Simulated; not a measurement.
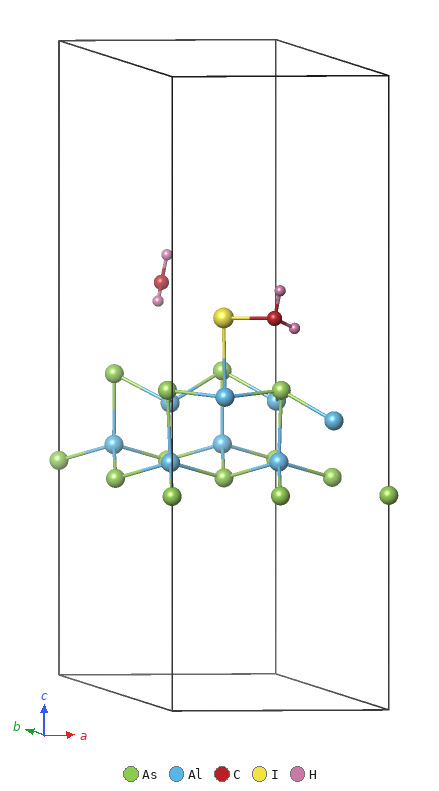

Ball-and-stick representation of a periodic structure, projected from the side at a slight tilt. The simulation cell is drawn as a box.

Al₈As₈H₃C I, a = 8.01 Å, b = 8.01 Å, c = 23.90 Å, α = 90.00°, β = 90.00°, γ = 120.00°.

The calculation used an electronic-structure code, DFT PBE+D3(BJ), scalar-relativistic, plane waves, PAW, with plane waves up to 420 eV, k-mesh 2×2×1, Gaussian smearing of 0.05 eV, no spin polarisation.

Question: What is the electronic character?

Answer: A semiconductor at this level, with a gap of 0.53 eV on the k-mesh (the true edges may lie between mesh points, so the gap can be somewhat smaller).

It goes back to a structure as deposited in the Crystallography Open Database, from which, or from its relaxed cell, a slab was cut and an adsorbate added. Earlier steps of the study may have refined or changed the cell and positions. The program was used for an electronic-structure calculation on it.

The PBE+D3(BJ) single point behind this (21 atoms in its input) needed 20 s of wall time on 4 threads of Arm Neoverse V1, with a peak memory of 3 GiB. The host was shared, and the program was a development build.
